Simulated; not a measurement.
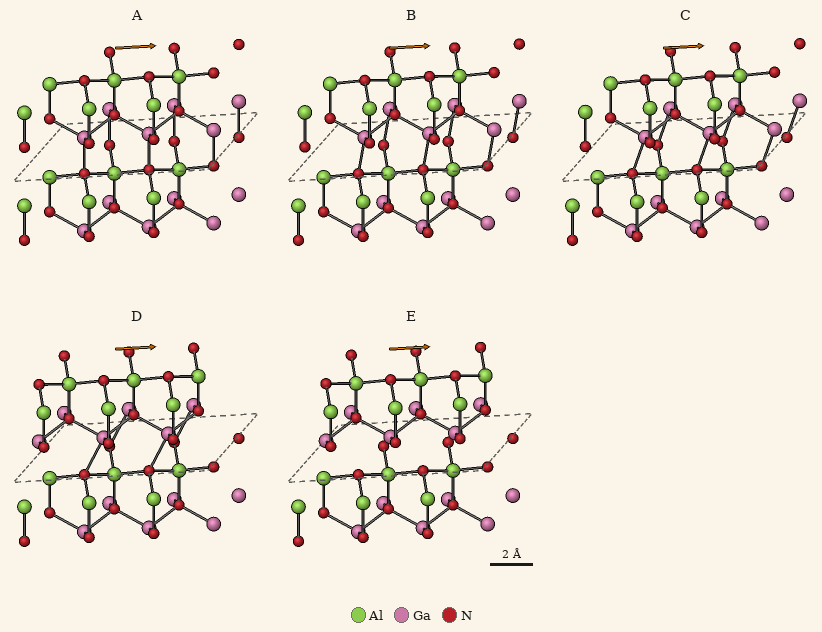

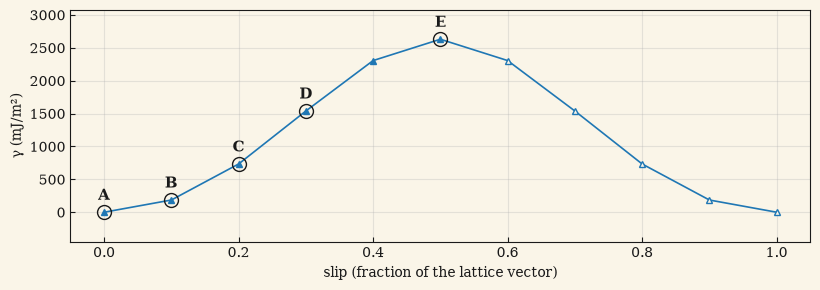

A scan of a crystal of AlGaN2 (P3m1): the crystal above a cut along the (0 0 1) plane of the conventional cell (between a plane of N below and one of Ga above, 1.96 Å apart) is slid rigidly by fractions of an in-plane lattice vector 3.15 Å long (a generalised stacking fault). One cut stands in each cell, which starts 10.2 Å high; nothing is relaxed, and the dashed outline marks the cut, the arrow on top the direction of slip. The lettered frames are marked on the plot. Hollow markers are points alike by symmetry, not computed again. The picture is a ball-and-stick view of the layers on both sides of the cut, seen obliquely from above.

Method: DFT r2SCAN, scalar-relativistic, plane waves, PAW. Settings: plane-wave cutoff 500 eV; k-point mesh 8 × 8 × 3; occupations gaussian; smearing width 0.05 eV; no spin polarisation. Energies (free energies at the smearing named) are counted from the cell as listed in its source, which wasn't relaxed.

**Describe the profile.**

The curve starts and ends at zero, since a full lattice vector restores the crystal. Its highest computed point is 2631 mJ/m² at slip 0.50, which the unstable stacking-fault energy of this rigid path equals or slightly exceeds. No local minimum shows among the points, so there is no metastable fault on this line. The path is symmetric about half-way. Relaxation across the fault would lower the values.

The computed points:

```csv
slip (fraction of the lattice vector),γ (mJ/m²)
0.00,0
0.10,186
0.20,734
0.30,1539
0.40,2306
0.50,2631
0.60,2306
0.70,1539
0.80,734
0.90,186
1.00,0
```

Points that are alike by symmetry were computed once.

Time and hardware: 6 of the runs behind this (r2SCAN single point; inputs of 8 atoms) took 8.9 to 33 s of wall time each (median 33 s), on 2 threads of Arm Neoverse V1. Launch command: `dft run input.yaml --threads 2 --pin off --max-ram 5120MiB --backend cpu --events-out ev --progress --plain --runs-dir out`. The hosts were shared with other jobs. The program was a development build.
